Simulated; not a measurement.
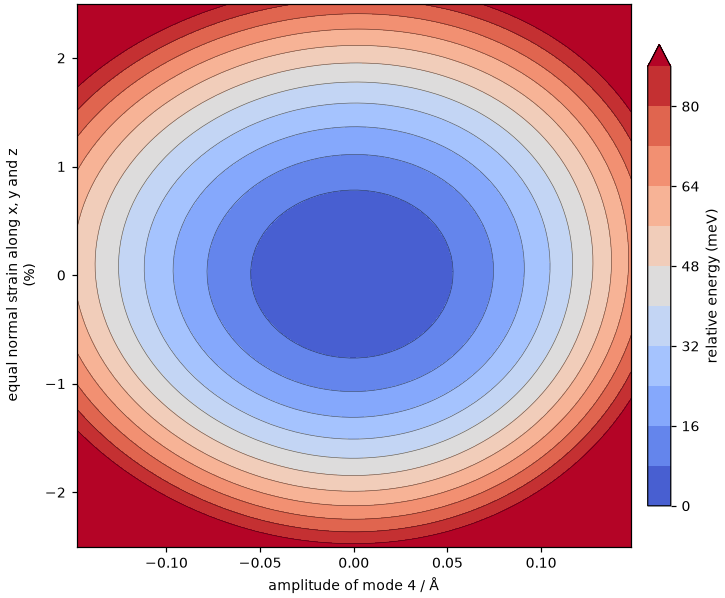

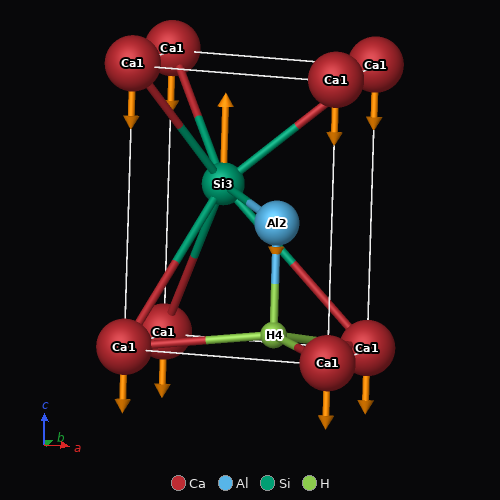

Energy landscape of CaAlSiH (P3m1, No. 156; 4 atoms in the cell). The energy is mapped over a normal mode and a strain (zone-centre modes of the 4-atom cell of this scan) (x along [1 0 0], y along [1 2 0], z along [0 0 1] of the conventional cell). The first coordinate is: amplitude of mode 4 (189 cm⁻¹), largest displacement in the unstrained cell; the second: equal normal strain along x, y and z. Nothing is relaxed (the pattern is fixed in fractional coordinates). The scan uses an 11 × 7 grid. Points are written as (first, second). Energies: meV per cell, counted from the lowest grid point. The band gap closes in part of the range. These are results of DFT LDA, scalar-relativistic, plane waves, PAW, not measurements. Settings: cutoff 520 eV, k-mesh 9×9×8 in the order of the run's cell vectors, gaussian smearing 0.03 eV, no spin polarisation.

The picture shows filled contours, one colour for all values above the top of the scale. Between grid points the surface is interpolated. The second picture is the structure at the lowest point

Where are the wells?

The lowest grid point is at (0.000 Å, 0.00 %). It is the only kind of minimum in the scanned range. The highest grid point, (0.148 Å, −2.50 %), lies 165 meV above the lowest.

Grid values (meV):

```
second ↓, first →  −0.148  −0.118  −0.089  −0.059  −0.030  0.000  0.030  0.059  0.089  0.118  0.148
             2.50     126     109      96      86      80     77     79     85     96    112    132
             1.67      86      68      54      44      38     35     37     44     56     72     94
             0.83      62      43      29      18      11      9     11     18     30     48     71
             0.00      55      36      20       9       2      0      2     10     23     41     65
            −0.83      67      47      31      19      12      9     12     20     34     53     78
            −1.67     100      79      62      49      42     39     42     50     64     85    111
            −2.50     154     132     114     101      93     90     93    102    116    137    165
```

The input of one point:

```yaml
crystal:
  lattice:
    - [4.0895539121, 0.0, 0.0]
    - [-2.0447769561, 3.541657578, 0.0]
    - [0.0, 0.0, 4.457577863]
  atoms:
    - { symbol: Ca, position: [1.0, 0.0, 0.0070869358] }
    - { symbol: Al, position: [0.6666666667, 0.3333333333, 0.4641972688] }
    - { symbol: Si, position: [0.3333333333, 0.6666666667, 0.5658519479] }
    - { symbol: H, position: [0.6666666667, 0.3333333333, 0.0695638475] }
basis:
  ecutwfc: 520.0
kpoints:
  mp_grid: { grid: [9, 9, 8] }
hamiltonian:
  xc: lda
scf:
  occupations: { method: gaussian, width: 0.03 }
output:
  forces: true
  stress: true
  eigenvalues: true
```

Time for the 77 points that were run: 6 min on 1 thread of Intel(R) Xeon(R) 6975P-C (Granite Rapids), with other jobs on the host.
